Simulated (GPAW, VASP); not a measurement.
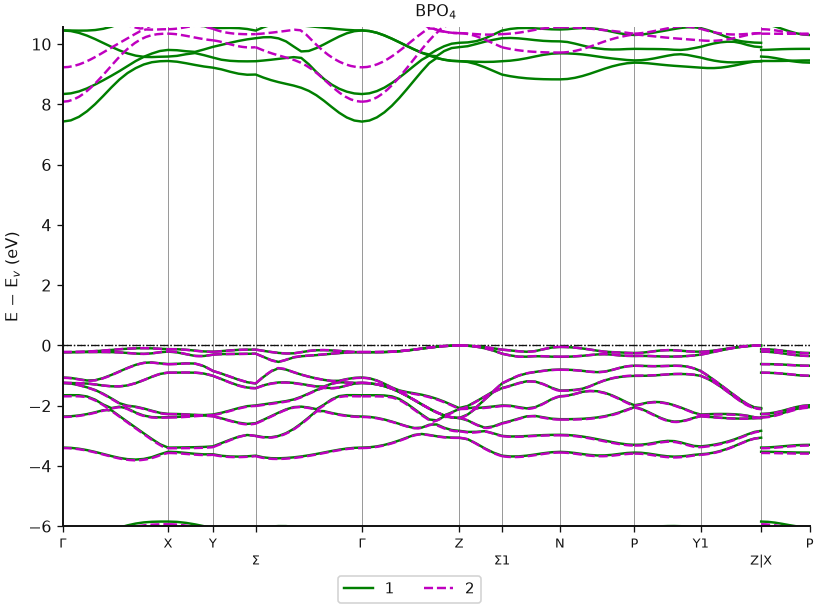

Band structures of BPO$_{4}$, space group I-4 (No. 82), 6 atoms in the primitive cell (a = 4.332 Å, c = 6.640 Å (tetragonal axes)), by two methods on the same cell. Each is counted from its own valence-band top.

Which curve is which? The methods: PBEsol (GPAW), SCAN (VASP).

1 is PBEsol (GPAW); 2 is SCAN (VASP). PBEsol (GPAW) gives a gap of 7.43 eV along the path and SCAN (VASP) gives a gap of 8.09 eV along the path.

Settings. PBEsol (GPAW): PAW data sets generated in the run's folder for this functional, no spin polarisation, no spin-orbit coupling, 6×6×6 k mesh, 800 eV cutoff, Fermi-Dirac smearing of 0.05 eV (GPAW 26.7.0). SCAN (VASP): VASP PAW PBE potentials, release 64 (P, O, B), no spin polarisation, no spin-orbit coupling, 9×9×9 k mesh, 520 eV cutoff, Fermi-Dirac smearing of 0.05 eV (VASP).

In reduced coordinates of the cell that was run, X is (0, 0, 0.5), Y is (−0.213, 0.213, 0.5), Σ is (−0.356, 0.356, 0.356), Z is (0.5, 0.5, −0.5), Σ1 is (0.356, 0.644, −0.356), N is (0, 0.5, 0), P is (0.25, 0.25, 0.25) and Y1 is (0.5, 0.5, −0.213). The two runs differ in program as well. The cell is at −0 GPa in SCAN (VASP) and 6 GPa in PBEsol (GPAW). LDA, GGA and most meta-GGA functionals understate gaps. SCAN (VASP): the PAW data sets were made with another functional.

Wall times: PBEsol band structure in GPAW, 2.6 min on one thread of Intel Xeon Platinum 8488C (Sapphire Rapids). The times give a sense of scale, and aren't a controlled comparison. The hosts were shared, so the times are rough.
